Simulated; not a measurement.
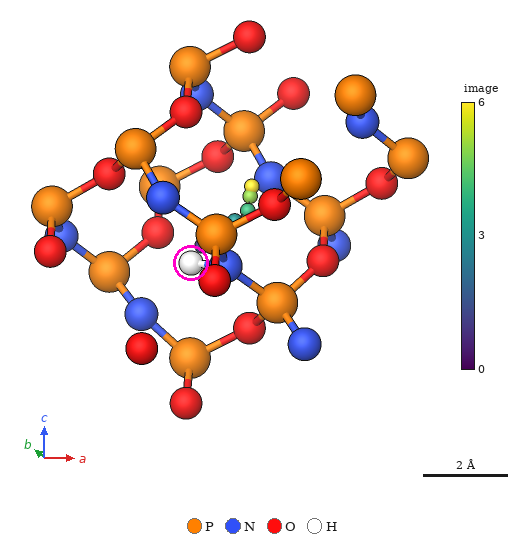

A nudged-elastic-band calculation for a defect cell of composition P8HN8O8 (cell charge +1) (25 atoms in the cell). Images are numbered from 0 (start) to 6 (end). The start is drawn whole; smaller spheres mark the moving atoms (H) in the later images, joined by lines and coloured by the number of the image. The picture is a ball-and-stick view of the atoms within 4.8 Å of the middle of the path, seen slightly off an axis. The moving atom is ringed, with any periodic copies. Bonds to atoms that aren't drawn are left out.

These are results of an electronic-structure code, DFT PBE, scalar-relativistic, plane waves, PAW, not measurements. Run with plane-wave cutoff 420 eV; k-point mesh 2 × 2 × 2; Gaussian smearing 0.02 eV; 5 movable images; climbing image.

Question: Describe the path and its energy.

Answer: The H atom travels furthest, 2.50 Å from end to end, along [2 1 2], on a path that bends up to 0.33 Å away from the straight line. At the highest image its nearest neighbour (N) is 1.35 Å away, against 1.03 Å at the start, and the surrounding atoms stand up to 0.48 Å off the mean of their end positions. Breaking: H–N (1.03 → 2.33 Å). Forming: H–N (3.30 → 1.03 Å). The two ends have the same energy, and the highest point, image 4, lies 0.55 eV above the start. The band converged in 12 iterations. The largest component of the band force went from 3.8 to 0.029 eV/Å. The climbing image converged on the top of the path. Its curvatures weren't checked.

Limits of the set-up: the periodic images lie only 6.7 Å apart, so the values are limited by the cell's size; the cell is charged, on a uniform background, and energies carry no finite-size correction.

The run took 6.6 min on 4 threads of Arm Neoverse V1, with other jobs on the host, peak memory 1.4 GiB.
